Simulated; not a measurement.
A periodic structure is given below.

```
C
1.0
     6.80688    0.00000    0.00000
     0.00000    2.44488    0.00000
    -3.32730    0.00000   10.35701
C
20
Direct
  0.67785 0.50000 0.06668
  0.71119 0.00000 0.26668
  0.74452 0.50000 0.46668
  0.77785 0.00000 0.66668
  0.81119 0.50000 0.86668
  0.82215 0.00000 0.93332
  0.68881 0.00000 0.13332
  0.72215 0.50000 0.33332
  0.75548 0.00000 0.53332
  0.78881 0.50000 0.73332
  0.17785 0.00000 0.06668
  0.21119 0.50000 0.26668
  0.24452 0.00000 0.46668
  0.27785 0.50000 0.66668
  0.31119 0.00000 0.86668
  0.32215 0.50000 0.93332
  0.18881 0.50000 0.13332
  0.22215 0.00000 0.33332
  0.25548 0.50000 0.53332
  0.28881 0.00000 0.73332
```

**Describe what this structure looks like.**

The element is carbon. Its lattice is base-centred monoclinic, its space group C2/m (No. 12). The cell holds 20 atoms. Neighbours within bonding distance: C 2 to 3 (mean 2.8). The bonds build C chains along [010].

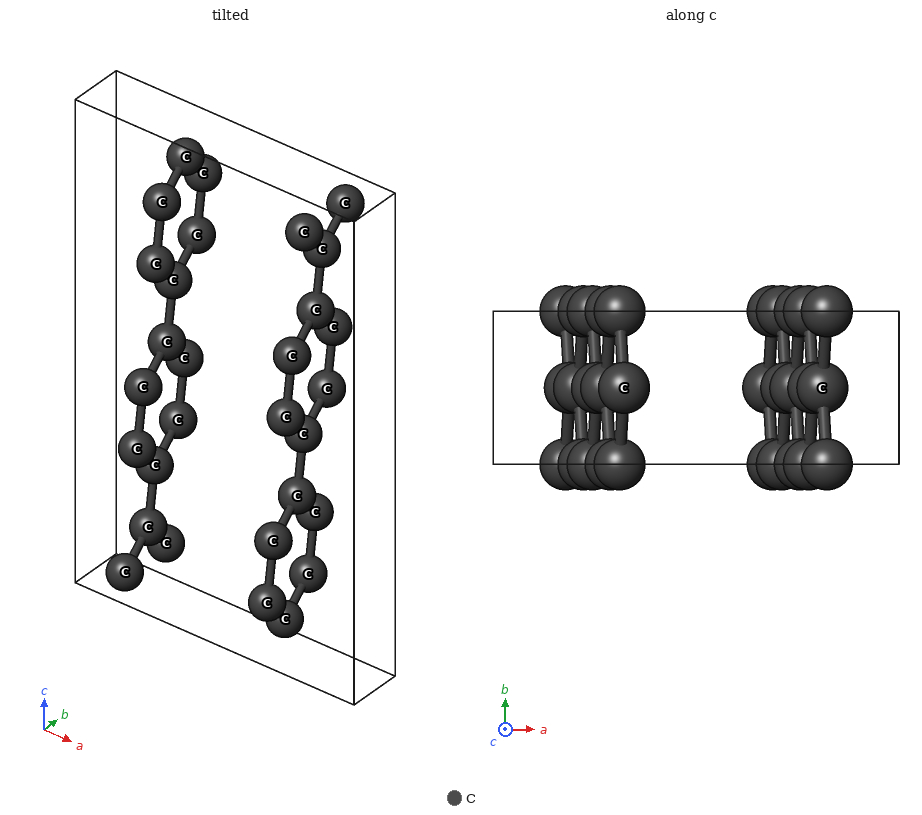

Structure drawing (ball-and-stick), viewed slightly off an axis and along the c axis. The conventional unit cell is drawn as a box.

It goes back to a structure listed in the Materials Project. The cell was then strained or its atoms displaced on purpose. It went into a calculation with the program.

At this level of theory the cell isn't at rest (force components up to 0.7 eV/Å), so its distances can differ from those at equilibrium, the more so the softer the solid.

The LDA single point behind this (10 atoms in its input) needed 24 s of wall time on 2 threads of Intel Xeon at 2.5 GHz (Skylake/Cascade Lake), with a peak memory of 0.52 GiB. The command was `dft run input.yaml --threads 2 --pin off --max-ram 5120MiB --backend cpu --events-out ev --progress --plain --runs-dir out`. The host was shared, and the program was a development build.
